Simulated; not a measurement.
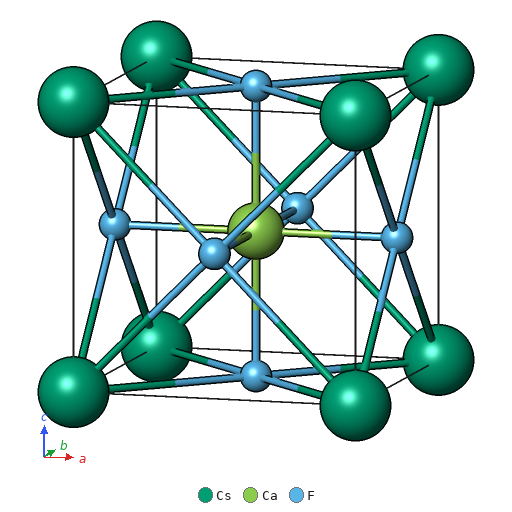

System: CsCaF₃, space group Pm-3m (No. 221). The picture shows the conventional cell.

Starting cell:
```xyz
5
Lattice="4.4937 0.0000 0.0000 0.0000 4.4937 0.0000 0.0000 0.0000 4.4937" Properties=species:S:1:pos:R:3 pbc="T T T"
Cs    0.0000    0.0000    0.0000
Ca    2.2468    2.2468    2.2468
F     0.0000    2.2468    2.2468
F     2.2468    0.0000    2.2468
F     2.2468    2.2468    0.0000
```

How it was computed, with an electronic-structure code: volume, enthalpy and cell of a crystal along a series of hydrostatic pressures at zero temperature, keeping its symmetry; changes are against the given cell; the k mesh follows the cell and the gap; plane waves with PAW datasets, Γ-centred k mesh. Level: PBEsol, no spin polarisation.

wave cutoff 420 eV; occupations Gaussian; k mesh at zero pressure 6×6×6; smearing width at zero pressure 0.02 eV.

Predict the volume change and band gap against applied pressure. The applied pressure takes the values −2, 0, 2, 5, 10, 20, 40 GPa.

The volume change falls from 4.19 % at applied pressure −2 GPa to −28.45 % at 40 GPa. The band gap stays open and runs from 6.835 eV at applied pressure −2 GPa to 8.149 eV at 40 GPa, with its largest value, 8.232 eV, at 20 GPa.

```
applied pressure (GPa)  volume change (%)  band gap (eV)
                    -2               4.19          6.835
                     0               0.00          7.096
                     2              -3.32          7.310
                     5              -7.51          7.583
                    10             -12.72          7.958
                    20             -19.79          8.232
                    40             -28.45          8.149
```

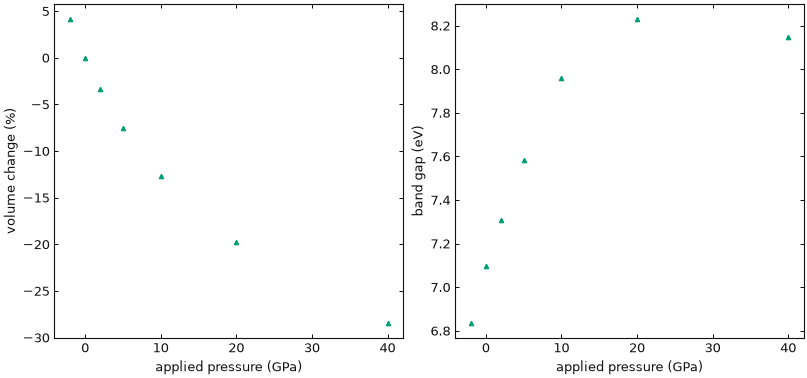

Time and hardware: 7 timed runs behind this (inputs of 5 atoms) took 6.2 to 13 s of wall time each (median 7.7 s), on one thread of Intel Xeon 6975P-C (Granite Rapids). Among them: PBEsol cell relaxation, 11 s. Launch command: `dft run input.yaml --threads 1 --pin off --max-ram 2560MiB --backend cpu --events-out ev --progress --plain --runs-dir out`. The hosts were shared, so the times are rough. The program was a development build.
